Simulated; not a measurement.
# BN: 7 runs along one coordinate

System: BN (P6₃/mmc, 4 atoms in the cell).
Method: DFT r2SCAN, scalar-relativistic, plane waves, PAW, no spin polarisation.

The 7 runs differ only in the geometry, by a strain of the cell at fixed fractional positions. Against run 4, the strain is εzz = η. The structure derives from a Materials Project entry.

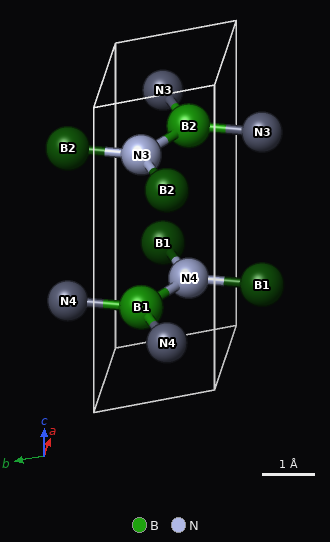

Figure 1. The structure of run 4 (ball-and-stick view of the cell of the calculation, seen at an oblique angle; neighbours outside the cell are drawn fainter; atoms are numbered from 1 in the order of the input).

**Input of run 4**
```yaml
crystal:
  lattice:
    - [2.5009264718, 0.0, 0.0]
    - [-1.2504632359, 2.1658658576, 0.0]
    - [0.0, 0.0, 6.8742626984]
  atoms:
    - { symbol: B, position: [0.3333333333, 0.6666666667, 0.25] }
    - { symbol: B, position: [0.6666666667, 0.3333333333, 0.75] }
    - { symbol: "N", position: [0.3333333333, 0.6666666667, 0.75] }
    - { symbol: "N", position: [0.6666666667, 0.3333333333, 0.25] }
basis:
  ecutwfc: 500
kpoints:
  mp_grid: { grid: [12, 12, 4] }
  band_path: { path: [VBM, CBM], npoints: 2 }
hamiltonian:
  xc: r2scan
scf:
  occupations: { method: gaussian, width: 0.02 }
output:
  forces: true
  stress: true
  eigenvalues: true
checkpoint:
  read: start.run
  write: ck
  compress: false
  write_wavefunctions: false
  write_every: 100000
```

Command:
```bash
dft run input.yaml --threads 1 --pin off --max-ram 2560MiB --backend cpu --events-out ev --progress --plain --runs-dir out
```

Run 2 differs from it as follows:
```diff
-    - [0.0, 0.0, 6.8742626984]
+    - [0.0, 0.0, 6.5992921905]
```

**Results, with one run withheld**

```tsv
run	strain parameter η (%)	free energy per atom, from the lowest run given (meV)	pressure (GPa)	gap on the mesh (eV)
1	−6.0000	3.06	0.68	4.78
2	−4.0000	?	?	?
3	−2.0000	0.31	0.17	4.86
4	0.0000	0.00	0.00	4.89
5	2.0000	0.18	−0.12	4.92
6	4.0000	0.72	−0.22	4.95
7	6.0000	1.51	−0.28	4.98
```

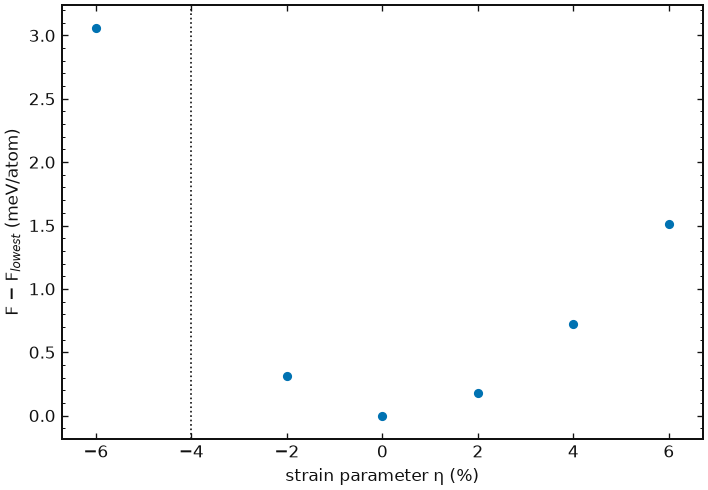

Figure 2. Free energy per atom of the runs given; the dotted line marks run 2.

Fit the runs given and predict run 2.

A cubic polynomial in the coordinate, fitted to the 6 runs given, misses them by at most 0.01 meV per atom. With x = η − 0.6667, it reads F = 0.0040492 + 0.057556 x + 0.057743 x² − 0.0029438 x³ (meV per atom). At run 2 it gives 1.29 meV per atom, and the run itself gives 1.26. The fit has its minimum at η = 0.1860 %. The gap on the mesh goes, without turning, from 4.78 eV in run 1 to 4.98 eV in run 7; run 2 has 4.83 eV. These are gaps of this functional on this mesh, which can miss the band edges; they aren't the measured gap.

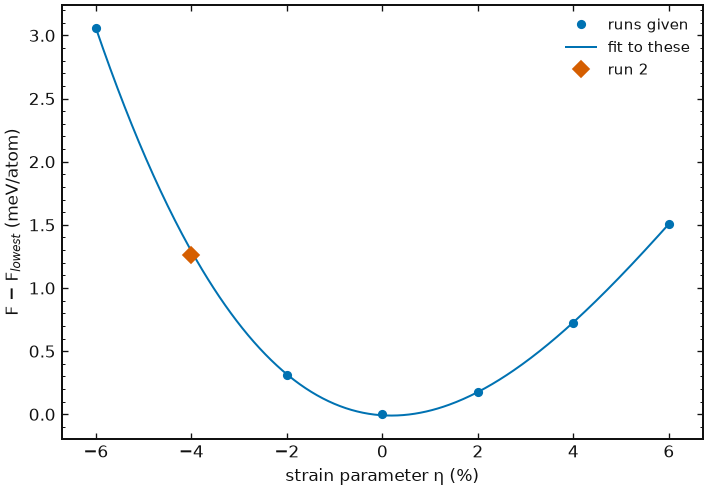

Figure 3. The fit and the withheld run.

**Output, shortened to warnings, some set-up lines, iterations and results (run 2)**
```
Basis set: ecut = 500 eV, 883 PW (Γ), exchange–correlation on 80×80×200 points (64 copies of the dense FFT grid, shifted against one another)
Symmetry: 24 space group operations
k-points: 57 of 576
Initial density: read from a saved state, or passed on in memory by an earlier SCF of this step, an earlier step, the calling program or the single point that the run made first
[...]
SCF iter   1: F=—  HF=-1088.244202 eV  |F-HF|=—  |Δ(HF+E_count)|=         —  Δρ=5.14e-6  dr2=5.00e-9  dr2_τ=3.14e-10  ethr=2.29e-8  ⟨swp⟩=3.5  Hψ=6439  notcnv=0
SCF iter   2: F=-1088.244202 eV  HF=-1088.244202 eV  |F-HF|=3.22e-10  |Δ(HF+E_count)|=  5.77e-10  Δρ=2.60e-6  dr2=7.55e-10  dr2_τ=1.26e-10  ethr=3.12e-11  ⟨swp⟩=5.4  Hψ=2829  …
SCF 1 converged in 2 iterations: F = -1088.244202 eV  dr2 = 7.55e-10
NSCF: frozen V_eff on 28 k-points
NSCF: frozen V_eff on 28 k-points
NSCF: frozen V_eff on 28 k-points
NSCF: frozen V_eff on 8 k-points
NSCF: frozen V_eff on 8 k-points
NSCF: frozen V_eff on 26 k-points
NSCF: frozen V_eff on 11 k-points
NSCF: frozen V_eff on 18 k-points
NSCF: frozen V_eff on 10 k-points
NSCF: frozen V_eff on 13 k-points
NSCF: frozen V_eff on 7 k-points
NSCF: frozen V_eff on 5 k-points
NSCF: frozen V_eff on 13 k-points
NSCF: frozen V_eff on 5 k-points
NSCF: frozen V_eff on 2 k-points
NSCF: frozen V_eff on 3 k-points
SCF converged after 2 iterations
Free energy (F): -1088.244202 eV
Harris-Foulkes:  -1088.244202 eV  (|F-HF|=3.22e-10)
Internal energy: -1088.244202 eV  (E = F + TS)
E sigma→0 (E₀):  -1088.244202 eV
Fermi energy:    6.980622 eV
--- Per-component energies (eV) ---
  E_band       = -46.465853
  E_kinetic    = 367.502337
  E_local      = -686.505410  (includes V_loc(G=0)·N_el)
  E_nonlocal   = 114.154181
  E_hartree    = 221.767063
  E_xc         = -182.107541
  E_vxc        = -252.512605  (∫ρ·V_xc dr)
  E_paw        = -419.689506  (= ΣΔE_a)
  E_vpaw       = -47.064473  (= ΣTr[D̂ρ^β])
  E_aug_tail   = 0.000040  (compensation charges beyond the density's cutoff)
  E_vtau       = 14.425826  (kinetic-family band-sum trace: ∫τ·v_τ [+ j·A + Jᵃ·Aᵃ] dr)
  E_ewald      = -503.269354
  E_core_change = -0.096013  (= ΣΔE_core)
  E_smearing   = -0.000000  (= −TS)
  E_closure    = 0.000000  (closes the sum)
  Σ components = -1088.244202   (vs F -1088.244202, Δ=0.00e0)
--- Forces (eV/Å), atoms counted from 1 ---
  atom   1  B      0.00000000    -0.00000000    -0.00000000
  atom   2  B     -0.00000000     0.00000000     0.00000000
  atom   3  N      0.00000000    -0.00000000     0.00000000
  atom   4  N     -0.00000000     0.00000000    -0.00000000
  max |Σ_I F_I| component: 1.39e-16 eV/Å
--- Stress (GPa, compression-positive) ---
        0.012151      -0.000000      -0.000000
       -0.000000       0.012151      -0.000000
       -0.000000      -0.000000       1.152202
  P = ⅓ Tr σ = 0.3922 GPa (3.922 kbar)
```

Run times: 7 timed runs behind this (inputs of 4 atoms) took 6.7 to 8.2 s of wall time each (median 7.5 s), on one thread of Arm Neoverse V1. The hosts were shared, and the program was a development build.
